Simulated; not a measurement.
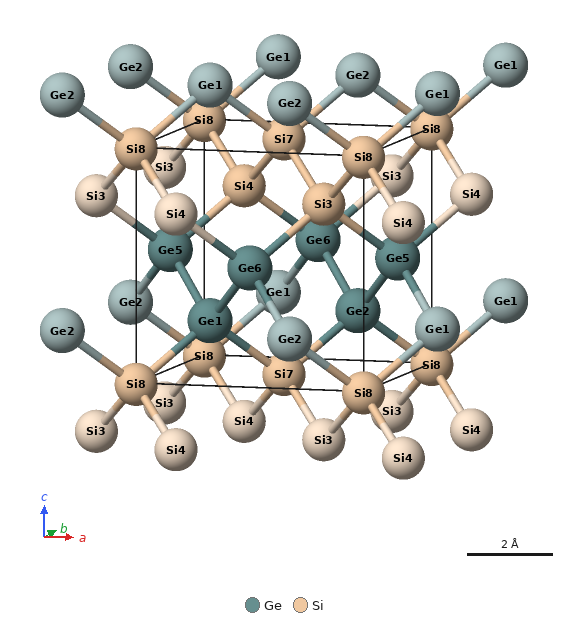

Figure 1. The structure (ball-and-stick view of the cell of the calculation, seen slightly off an axis; neighbours outside the cell are drawn fainter; atoms are numbered from 1 in the order of the input). Near neighbours in the crystal (not all of them lie inside the picture): Ge has 2 Ge at 2.47 Å and 2 Si at 2.43 Å; Si has 2 Ge at 2.43 Å and 2 Si at 2.39 Å.

## Two runs on GeSi

System: GeSi (Pmma, 8 atoms in the cell).
Method of the first run: DFT, PBE, dispersion d3bjatm, plane waves, PAW, no spin polarisation.

The structure derives from a Materials Project entry. Text and figures count atoms from 1; the logs count them from 0 in places.

### Input, the first run
```yaml
crystal:
  lattice:
    - [5.6013634356, -0.0034289493, 0.0]
    - [0.0034289493, -5.6013634356, 0.0]
    - [0.0, 0.0, -5.6038453632]
  atoms:
    - { symbol: Ge, position: [0.25, 0.25, 0.2436216856] }
    - { symbol: Ge, position: [0.75, 0.75, 0.2436216856] }
    - { symbol: Si, position: [0.75, 0.25, 0.7559369966] }
    - { symbol: Si, position: [0.25, 0.75, 0.7559369966] }
    - { symbol: Ge, position: [0.0, 0.5, 0.5063783144] }
    - { symbol: Ge, position: [0.5, 0.0, 0.5063783144] }
    - { symbol: Si, position: [0.5, 0.5, -0.0059369966] }
    - { symbol: Si, position: [0.0, 1.0, 0.9940630034] }
basis:
  ecutwfc: "40.4 Ry"
kpoints:
  mp_grid: { grid: [6, 6, 6] }
hamiltonian:
  xc: pbe
  dispersion: d3bjatm
scf:
  occupations: { method: gaussian, width: 0.1 }
output:
  forces: true
  eigenvalues: true
  stress: true
```

Launched with:
```bash
dft run input.yaml --threads 1 --pin off --max-ram 2560MiB --backend cpu --events-out ev --progress --plain --runs-dir out
```

Hardware: 1 thread of AMD EPYC (Zen 5), 192 GiB of memory available, shared host.

### Output, shortened to warnings, some set-up lines, iterations and results (the first run)
```
Basis set: ecut = 549.6700021689576 eV, 5137 PW (Γ), exchange–correlation on 90×90×90 points (8 copies of the dense FFT grid, shifted against one another)
Symmetry: 16 space group operations
k-points: 52 of 216
Initial density: superposition of atomic densities (neutral atoms: chi_scale 0, normalization atom), corrected by the library's trained network
[...]
SCF iter   1: F=—  HF=-19725.309305 eV  |F-HF|=—  |Δ(HF+E_count)|=         —  Δρ=1.39e-3  dr2=3.45e-3  ethr=1.77e-3  ⟨swp⟩=6.8  Hψ=9158  notcnv=0
SCF iter   2: F=—  HF=-19725.307977 eV  |F-HF|=—  |Δ(HF+E_count)|=   1.33e-3  Δρ=8.65e-4  dr2=1.36e-3  ethr=4.79e-6  ⟨swp⟩=2.0  Hψ=4571  notcnv=0  defer=1
SCF iter   3: F=—  HF=-19725.307859 eV  |F-HF|=—  |Δ(HF+E_count)|=   1.19e-4  Δρ=4.25e-4  dr2=4.33e-4  ethr=1.89e-6  ⟨swp⟩=2.0  Hψ=3223  notcnv=0  defer=1
SCF iter   4: F=—  HF=-19725.307960 eV  |F-HF|=—  |Δ(HF+E_count)|=   1.01e-4  Δρ=1.78e-4  dr2=4.38e-5  ethr=6.01e-7  ⟨swp⟩=2.0  Hψ=2967  notcnv=0  defer=1
SCF iter   5: F=—  HF=-19725.307913 eV  |F-HF|=—  |Δ(HF+E_count)|=   4.70e-5  Δρ=4.91e-5  dr2=3.52e-6  ethr=6.09e-8  ⟨swp⟩=2.0  Hψ=4006  notcnv=0  defer=1
SCF iter   6: F=-19725.307917 eV  HF=-19725.307917 eV  |F-HF|=1.45e-8  |Δ(HF+E_count)|=   4.30e-6  Δρ=8.76e-6  dr2=6.40e-8  ethr=1.39e-10  ⟨swp⟩=6.6  Hψ=10563  notcnv=0
SCF 1 converged in 6 iterations: F = -19725.307917 eV  dr2 = 6.40e-8
SCF converged after 6 iterations
Free energy (F): -19725.307917 eV
Harris-Foulkes:  -19725.307917 eV  (|F-HF|=1.45e-8)
Internal energy: -19725.307812 eV  (E = F + TS)
E sigma→0 (E₀):  -19725.307864 eV
Entropy (-TS):   -0.000106 eV (-0.013 meV/atom)
Fermi energy:    7.297029 eV
--- Per-component energies (eV) ---
  E_band       = -629.947611
  E_kinetic    = 603.757495
  E_local      = -11363.213746  (includes V_loc(G=0)·N_el)
  E_nonlocal   = 1778.589811
  E_hartree    = 5029.397897
  E_xc         = -521.479385
  E_vxc        = -443.405370  (∫ρ·V_xc dr)
  E_paw        = -10131.821572  (= ΣΔE_a)
  E_vpaw       = -1264.491766  (= ΣTr[D̂ρ^β])
  E_aug_tail   = 0.000225  (compensation charges beyond the density's cutoff)
  E_ewald      = -5118.265386
  E_disp       = -2.273151  (pairwise vdW)
  E_smearing   = -0.000106  (= −TS)
  E_closure    = -0.000000  (closes the sum)
  Σ components = -19725.307917   (vs F -19725.307917, Δ=0.00e0)
--- Forces (eV/Å), atoms counted from 1 ---
  atom   1  Ge    -0.00000000     0.00000000    -0.00614526
  atom   2  Ge    -0.00000000     0.00000000    -0.00614526
  atom   3  Si    -0.00000000     0.00000000     0.00833714
  atom   4  Si    -0.00000000     0.00000000     0.00833714
  atom   5  Ge     0.00000000    -0.00000000     0.00614526
  atom   6  Ge     0.00000000    -0.00000000     0.00614526
  atom   7  Si     0.00000000     0.00000000    -0.00833714
  atom   8  Si     0.00000000     0.00000000    -0.00833714
  max |Σ_I F_I| component: 2.08e-17 eV/Å
--- Stress (GPa, compression-positive) ---
       -1.947461      -0.020773      -0.000000
       -0.020773      -1.947461       0.000000
       -0.000000       0.000000      -1.949681
  P = ⅓ Tr σ = -1.9482 GPa (-19.482 kbar)
```

For the second run the input was changed thus:
```diff
-  ecutwfc: "40.4 Ry"
+  ecutwfc: 420
+  band_path: { path: [VBM, CBM], npoints: 2 }
-  dispersion: d3bjatm
+checkpoint:
+  read: start.run
+  write: ck
+  compress: false
+  write_wavefunctions: false
+  write_every: 100000
```

How does the second run compare with the first run?

The total energies belong to different models, so their difference says nothing on which is more stable or more accurate. The pressure goes from −1.95 to −0.01 GPa. The plane waves at Γ go from 5137 to 3407. On the same kind of shared host the second run took about 2.5 times as long.

### Output, shortened to warnings, some set-up lines, iterations and results (the second run)
```
Basis set: ecut = 420 eV, 3407 PW (Γ), exchange–correlation on 80×80×80 points (8 copies of the dense FFT grid, shifted against one another)
Symmetry: 16 space group operations
k-points: 52 of 216
Initial density: read from a saved state, or passed on in memory by an earlier SCF of this step, an earlier step, the calling program or the single point that the run made first
[...]
SCF iter   1: F=—  HF=-19723.029512 eV  |F-HF|=—  |Δ(HF+E_count)|=         —  Δρ=1.93e-6  dr2=4.40e-9  ethr=2.97e-7  ⟨swp⟩=3.0  Hψ=14117  notcnv=0
SCF iter   2: F=—  HF=-19723.029516 eV  |F-HF|=—  |Δ(HF+E_count)|=   3.38e-6  Δρ=1.13e-6  dr2=1.26e-9  ethr=6.11e-12  ⟨swp⟩=7.4  Hψ=9578  notcnv=0
SCF iter   3: F=-19723.029516 eV  HF=-19723.029516 eV  |F-HF|=9.02e-10  |Δ(HF+E_count)|=   1.40e-9  Δρ=6.15e-7  dr2=4.76e-10  ethr=1.75e-12  ⟨swp⟩=1.0  Hψ=5824  notcnv=0
SCF 1 converged in 3 iterations: F = -19723.029516 eV  dr2 = 4.76e-10
NSCF: frozen V_eff on 52 k-points
NSCF: frozen V_eff on 52 k-points
NSCF: frozen V_eff on 52 k-points
NSCF: frozen V_eff on 52 k-points
NSCF: frozen V_eff on 34 k-points
NSCF: frozen V_eff on 38 k-points
NSCF: frozen V_eff on 38 k-points
NSCF: frozen V_eff on 25 k-points
NSCF: frozen V_eff on 10 k-points
NSCF: frozen V_eff on 12 k-points
NSCF: frozen V_eff on 3 k-points
SCF converged after 3 iterations
Free energy (F): -19723.029516 eV
Harris-Foulkes:  -19723.029516 eV  (|F-HF|=9.02e-10)
Internal energy: -19723.029410 eV  (E = F + TS)
E sigma→0 (E₀):  -19723.029463 eV
Entropy (-TS):   -0.000106 eV (-0.013 meV/atom)
Fermi energy:    7.297097 eV
--- Per-component energies (eV) ---
  E_band       = -629.727501
  E_kinetic    = 603.890343
  E_local      = -11362.751784  (includes V_loc(G=0)·N_el)
  E_nonlocal   = 1777.814918
  E_hartree    = 5028.995890
  E_xc         = -521.517819
  E_vxc        = -443.455580  (∫ρ·V_xc dr)
  E_paw        = -10131.196733  (= ΣΔE_a)
  E_vpaw       = -1263.217484  (= ΣTr[D̂ρ^β])
  E_aug_tail   = 0.001160  (compensation charges beyond the density's cutoff)
  E_ewald      = -5118.265386
  E_smearing   = -0.000106  (= −TS)
  E_closure    = 0.000000  (closes the sum)
  Σ components = -19723.029516   (vs F -19723.029516, Δ=0.00e0)
--- Forces (eV/Å), atoms counted from 1 ---
  atom   1  Ge    -0.00000000     0.00000000     0.00282749
  atom   2  Ge    -0.00000000     0.00000000     0.00282749
  atom   3  Si     0.00000000     0.00000000    -0.00195945
  atom   4  Si     0.00000000     0.00000000    -0.00195945
  atom   5  Ge     0.00000000    -0.00000000    -0.00282749
  atom   6  Ge     0.00000000    -0.00000000    -0.00282749
  atom   7  Si     0.00000000     0.00000000     0.00195945
  atom   8  Si     0.00000000     0.00000000     0.00195945
  max |Σ_I F_I| component: 1.73e-17 eV/Å
--- Stress (GPa, compression-positive) ---
       -0.010252      -0.026601      -0.000000
       -0.026601      -0.010252       0.000000
       -0.000000       0.000000      -0.012448
  P = ⅓ Tr σ = -0.0110 GPa (-0.110 kbar)
```

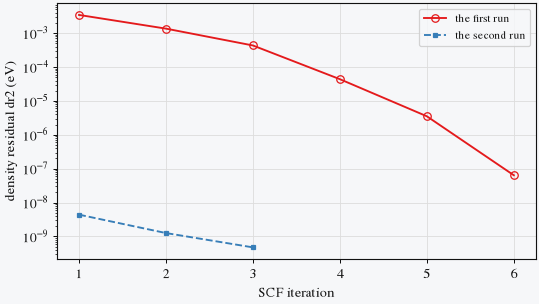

Figure 2. Convergence of the two runs: density residual dr2 against the SCF iteration. The first run takes 6 iterations in all, and the second run takes 3.

### The two runs side by side

```csv
quantity,the first run,the second run
outcome,converged,converged
free energy per atom (eV),−2465.6635,−2465.3787
gap on the mesh (eV),0.26,0.26
pressure (GPa),−1.95,−0.01
largest force (eV/Å),0.008,0.003
irreducible k-points,52,52
plane waves at Γ,5137,3407
wall time (shared host),12 s,30 s
```
